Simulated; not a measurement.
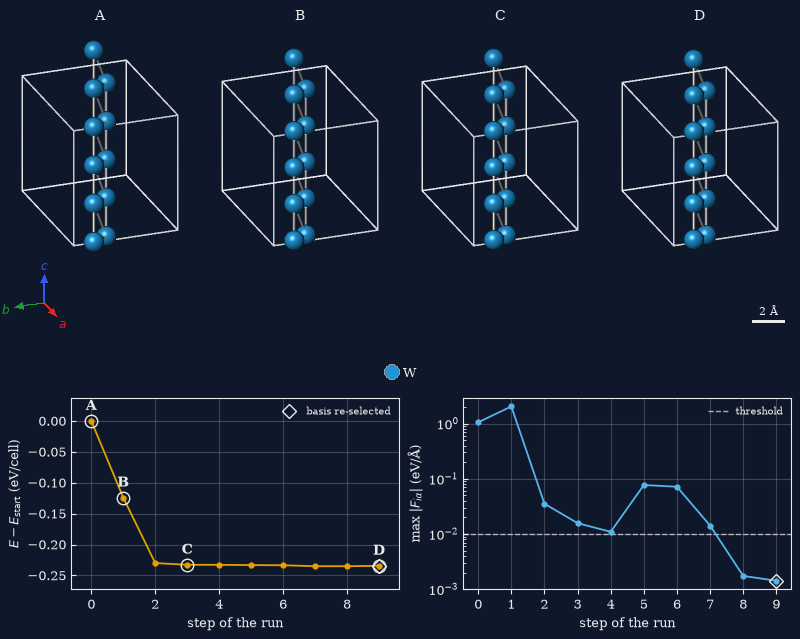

Frames of a relaxation of a wire of composition W, marked on the history of the run. The picture is a ball-and-stick view of the 3 repeat of the cell, with the vacuum cut short, seen from a free direction.

Case: strip chain of atoms.

Theory: DFT PBE, scalar-relativistic, plane waves, PAW.

Input file:
```yaml
crystal:
  lattice:
    - [11.2, 0.0, 0.0]
    - [0.0, 9.3, 0.0]
    - [0.0, 0.0, 2.6302160053]
  atoms:
    - { symbol: W, position: [0.4003034702, 0.5, 0.0], spin: 1.5 }
    - { symbol: W, position: [0.5996965298, 0.5, 0.5], spin: 1.5 }
basis:
  ecutwfc: 420
kpoints:
  mp_grid: { grid: [1, 1, 24] }
hamiltonian:
  xc: pbe
scf:
  occupations: { method: gaussian, width: 0.05 }
output:
  forces: true
  stress: true
  eigenvalues: true
  populations: true
  write_density: true
  write_potential: true
  elf: true
  volumetric_format: npy
magnetization:
  spin_polarized: true
relax:
  adjacent_minimum: "off"
  f_tol: 0.01
  max_steps: 45
  cell: { fix: [a, b, alpha, beta, gamma], stress_tol: 0.03 }
```

Run as
```bash
dft run input.yaml --threads 2 --pin off --max-ram 5120MiB --backend cpu --events-out ev --progress --plain --runs-dir out
```

**What happens along the run?**

The atoms keep their places relative to the structure's centre (all moves are under 0.005 Å). Along the periodic axis the drawn cell goes c 7.891 → 7.424 Å (−5.9 %). Some distances before and after: W1–W1 2.630 → 2.475 Å, W1–W2 2.592 → 2.556 Å. Bond angles that change, for instance: W2–W1–W2 61.0° → 57.9°. The energy falls by 0.234 eV per cell of the calculation in 8 accepted moves (9 points after the start). The largest force component goes from 1.1 to 0.0014 eV/Å. The SCF was repeated once at an unchanged geometry on a basis and grid sized afresh for the cell, which shifted the energy by 0.7 meV per cell of the calculation at most. Energy changes below include the shifts from bases selected anew. From step 0 to 1: W atoms move most (0.07 Å), energy −0.124 eV per cell of the calculation. From step 1 to 3: W atoms move most (0.06 Å), energy −0.109 eV per cell of the calculation. From step 3 to 9: energy −1.6 meV per cell of the calculation.

| step | E − E(0), meV/atom | largest force component, eV/Å | note |
| --- | --- | --- | --- |
| 0 | 0.00 | 1.0551 |  |
| 1 | -62.06 | 2.0426 |  |
| 2 | -114.99 | 0.0354 |  |
| 3 | -116.39 | 0.0157 |  |
| 4 | -116.43 | 0.0110 |  |
| 5 | -116.63 | 0.0772 |  |
| 6 | -116.77 | 0.0718 |  |
| 7 | -117.52 | 0.0143 |  |
| 8 | -117.55 | 0.0017 |  |
| 9 | -117.21 | 0.0014 | same geometry, new basis |

Limits of the set-up: the k-point mesh may be coarse for a cell with partly filled bands.

Time and hardware: a run of the PBE cell relaxation behind this (2 atoms in its input) needed 77 s of wall time on 2 threads of Arm Neoverse V1, with a peak memory of 0.56 GiB. The host was shared with other jobs. The program was a development build.
